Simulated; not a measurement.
Consider Te₃As₂.

Input

```
crystal:
  lattice:
    - [7.502480324, -2.0349243484, -0.0337769606]
    - [7.502480324, 2.0349243484, -0.0337769606]
    - [-0.9673115816, 0.0, 10.1018429985]
  atoms:
    - { symbol: Te, position: [0.0423931924, 0.0423931924, 0.2867973224] }
    - { symbol: Te, position: [0.9576068076, 0.9576068076, 0.7132026776] }
    - { symbol: Te, position: [0.7820307726, 0.7820307726, 0.3354294123] }
    - { symbol: Te, position: [0.2179692274, 0.2179692274, 0.6645705877] }
    - { symbol: Te, position: [0.3696364989, 0.3696364989, 0.0308661848] }
    - { symbol: Te, position: [0.6303635011, 0.6303635011, 0.9691338152] }
    - { symbol: As, position: [0.2057190783, 0.2057190783, 0.1406891353] }
    - { symbol: As, position: [0.7942809217, 0.7942809217, 0.8593108647] }
    - { symbol: As, position: [0.62545308, 0.62545308, 0.4379307954] }
    - { symbol: As, position: [0.37454692, 0.37454692, 0.5620692046] }
basis:
  ecutwfc: 420
kpoints:
  mp_grid: { grid: [10, 10, 4] }
hamiltonian:
  xc: pbe
scf:
  occupations: { method: gaussian, width: 0.02 }
output:
  forces: true
  stress: true
  eigenvalues: true
  write_density: true
  write_potential: true
  elf: true
  volumetric_format: npy
```

Launched as:

```sh
dft run input.yaml --threads 1 --pin off --max-ram 2560MiB --backend cpu --events-out ev --progress --plain --runs-dir out
```

Below, planes, directions and counts refer to the conventional cell (a = 15.01 Å, b = 4.07 Å, c = 10.15 Å, α = 90.00°, β = 95.73°, γ = 90.00°).

Space group C2/m.

The calculation used DFT PBE, scalar-relativistic, plane waves, PAW.

**Predict the valence pseudo-density and electron localisation function between the atoms.**

Te–As (2.66 Å): ρ at the midpoint is about 0.47 e/Å³; the ELF peaks at about 0.70 between the atoms.

**Metal or insulator at this level of theory?**

It is gapped, with a Kohn–Sham gap of 0.47 eV at the computed k-points (the band edges may lie off the mesh, which would make the gap smaller).

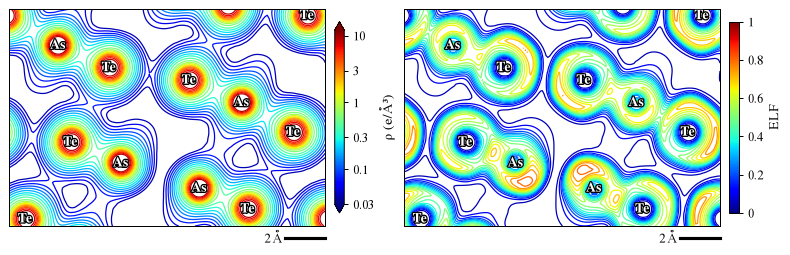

Computed valence pseudo-density and electron localisation function on the (010) plane of the conventional cell, in this order. 

Cost: the PBE single point behind this (10 atoms in its input) took 4.6 min of wall time on one thread of Arm Neoverse V1, with a peak memory of 2.1 GiB. The host was shared, and the program was a development build.
